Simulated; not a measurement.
System: Ir, space group P6_3/mmc (No. 194).

Input file:
```
crystal:
  lattice:
    - [2.6736148344, 0.0, 0.0]
    - [-1.3368074172, 2.3154183666, 0.0]
    - [0.0, 0.0, 4.3390323152]
  atoms:
    - { symbol: Ir, position: [0.6666666667, 0.3333333333, 0.75] }
    - { symbol: Ir, position: [0.3333333333, 0.6666666667, 0.25] }
basis:
  ecutwfc: 420
kpoints:
  mp_grid: { grid: [18, 18, 10] }
hamiltonian:
  xc: pbe
scf:
  occupations: { method: fermi_dirac, width: 0.15 }
output:
  eigenvalues: true
phonons:
  method: dfpt
  eigenvectors: true
```

Run as:
```bash
dft run input.yaml --threads 1 --pin off --max-ram 3072MiB --backend cpu --events-out ev --progress --plain --runs-dir out
```

Method: harmonic phonon frequencies at the zone centre with atoms at rest in the given cell, without the long-range term of polar modes, the three translations left out, imaginary frequencies are negative; plane waves with PAW datasets, Γ-centred k mesh. Level: PBE, no spin polarisation.

```json
{"setting": "wave cutoff", "value": "420 eV"}
{"setting": "k mesh", "value": "18×18×10"}
{"setting": "occupations", "value": "Fermi–Dirac"}
{"setting": "smearing width", "value": "0.15 eV"}
{"setting": "pressure", "value": "35 GPa"}
{"setting": "phonon method", "value": "linear response"}
```

Describe the result: the zone-centre optical phonon frequencies (the three acoustic modes are left out).

No frequency is imaginary, so the structure is stable to these displacements (zone-boundary modes weren't tested here). The highest mode lies at 237.6 cm⁻¹. The optical modes lie at 134.5 (×2), 237.6 cm⁻¹.

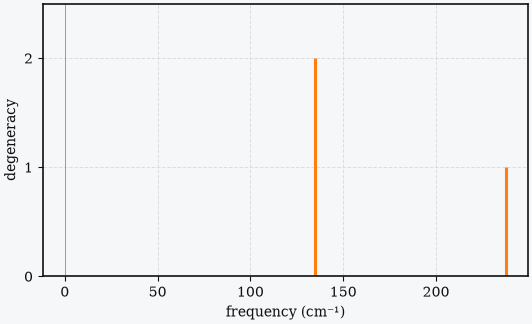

Keep in mind: metal sensitive to the k mesh.

The PBE phonon run behind this took 2 min (wall time) on one thread of AMD EPYC 7R43 (Zen 3), with a peak memory of 1.1 GiB. The host was shared, and the program was a development build.
